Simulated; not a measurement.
Structure data:

```
La Ga N
1.0
     4.82754    2.78718    5.24311
    -4.82754    2.78718    5.24311
     0.00000   -5.57436    5.24311
La Ga N
1 17 18
Direct
  0.39095 0.39095 0.72428
  0.38477 0.72695 0.38571
  0.72695 0.05238 0.71810
  0.38477 0.05238 0.06028
  0.72695 0.38477 0.38571
  0.05238 0.72695 0.71810
  0.72052 0.72052 0.05385
  0.05464 0.05464 0.38797
  0.05238 0.38477 0.06028
  0.44801 0.78764 0.78134
  0.44653 0.10340 0.43673
  0.78764 0.44801 0.78134
  0.44801 0.44801 0.12097
  0.77663 0.77663 0.44348
  0.10340 0.10340 0.77986
  0.77663 0.11015 0.10996
  0.10340 0.44653 0.43673
  0.11015 0.77663 0.10996
  0.53808 0.53808 0.87141
  0.51280 0.84242 0.51593
  0.84242 0.18259 0.84613
  0.51280 0.18259 0.17575
  0.84242 0.51280 0.51593
  0.18259 0.84242 0.84613
  0.84705 0.84705 0.18039
  0.18265 0.18265 0.51598
  0.18259 0.51280 0.17575
  0.21126 0.59360 0.54459
  0.23526 0.90278 0.23611
  0.59360 0.21126 0.54459
  0.21126 0.21126 0.92693
  0.57154 0.57154 0.24524
  0.90278 0.90278 0.56860
  0.57154 0.91191 0.90487
  0.90278 0.23526 0.23611
  0.91191 0.57154 0.90487
```

Say what kind of structure these coordinates give.

The structure is one of LaGa17N18. Space group: R3m (No. 160). Lattice: rhombohedral (trigonal R). Counting shared atoms by their share gives 1 La, 17 Ga, 18 N, or 36 atoms. The polyhedra are GaN4 tetrahedra; they share corners. Around each Ga lie four N in a distorted tetrahedral arrangement at 1.91 to 2.01 Å. The bonds build a three-dimensional framework.

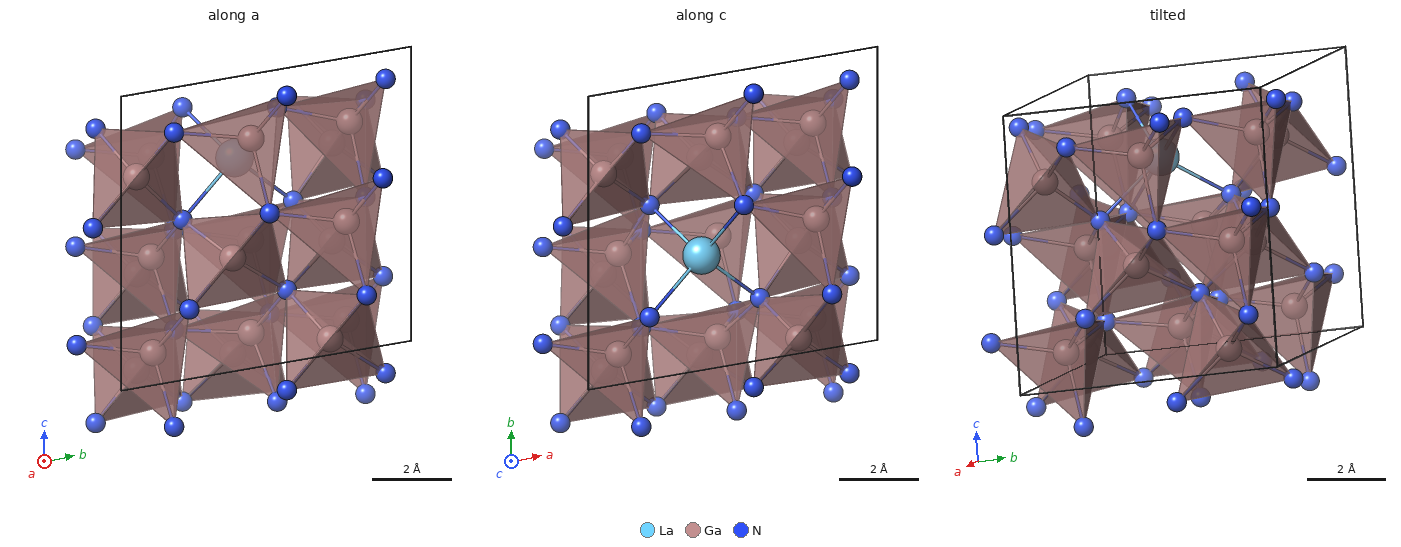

The crystal in a polyhedral representation, seen along the a axis, along the c axis and slightly off an axis. One simulation cell is framed, with atoms on its boundary repeated. A few atoms beyond the faces are included.

The model was built from a structure listed in the Materials Project, repeated into a supercell with a point defect put in. The atoms were relaxed in a fixed cell with DFT PBE, scalar-relativistic, plane waves, PAW.

Time and hardware: the PBE relaxation behind this (36 atoms in its input) took 35 s (wall time) on 8 threads of Arm Neoverse V1, with a peak memory of 1.1 GiB. Command: `dft run input.yaml --threads 8 --pin off --max-ram 16384MiB --backend cpu --events-out ev --progress --plain --runs-dir out`. The host was shared, so the time is rough. The program was a development build.
